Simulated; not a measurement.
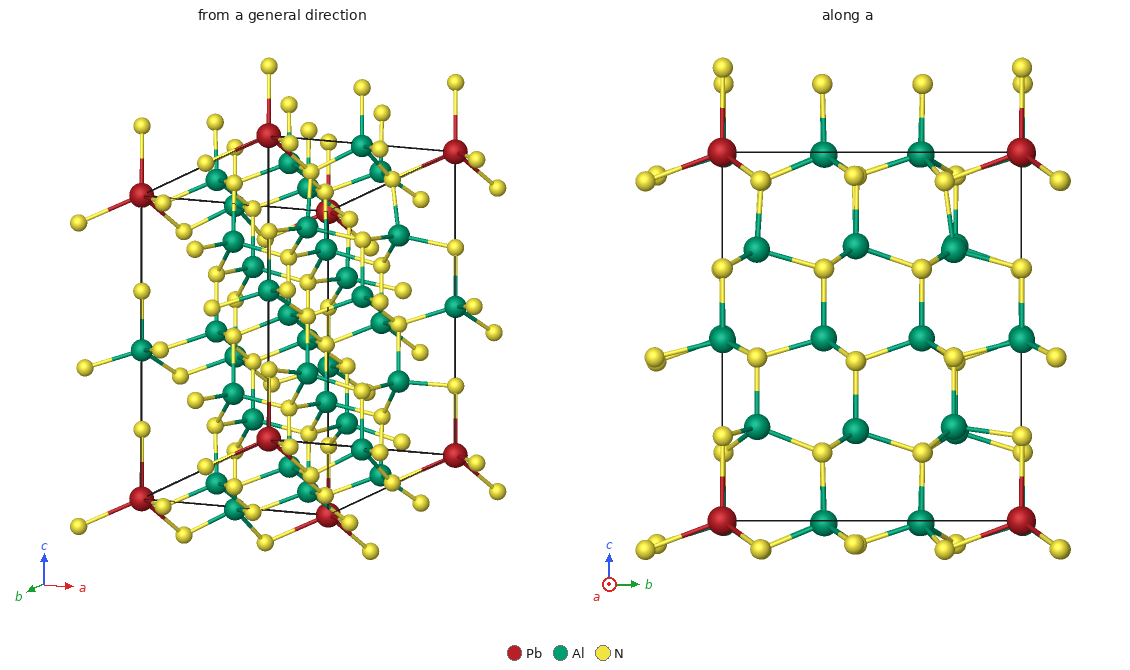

Shown here is a ball-and-stick view of the crystal, taken from a general direction and along the a axis. Atoms at the boundary of the cell (the run's own, in a reduced setting) (the box) are drawn once for each face, edge or corner they touch. A few atoms beyond the faces are included.

Pairs joined by sticks: Al–N up to 2.37 Å, N–Pb up to 2.82 Å (cut-off distances).

The composition is Al$_{23}$PbN$_{24}$.

> What is Al bonded to?

Each Al has four N in a distorted tetrahedral arrangement.

> How is Pb coordinated?

Four N in a tetrahedral arrangement.

> What kind of network do the bonds form?

The bonds build a three-dimensional framework.

The structure was taken from a structure as deposited in the Crystallography Open Database, repeated into a supercell with a point defect put in. The atoms were relaxed in a fixed cell with the program, DFT, PBE, plane-wave PAW, scalar-relativistic.

At this level of theory the run's own cell isn't at rest (compressed, at 10 GPa), so its distances can differ from those at equilibrium, the more so the softer the solid.

The run behind this (48 atoms in its input) took 5.3 min of wall time on 4 threads of Intel Xeon 6975P-C (Granite Rapids), with a peak memory of 3.1 GiB. Command: `dft run input.yaml --threads 4 --pin off --max-ram 10240MiB --backend cpu --events-out ev --progress --plain --runs-dir out`. The host was shared with other jobs. The program was a development build.
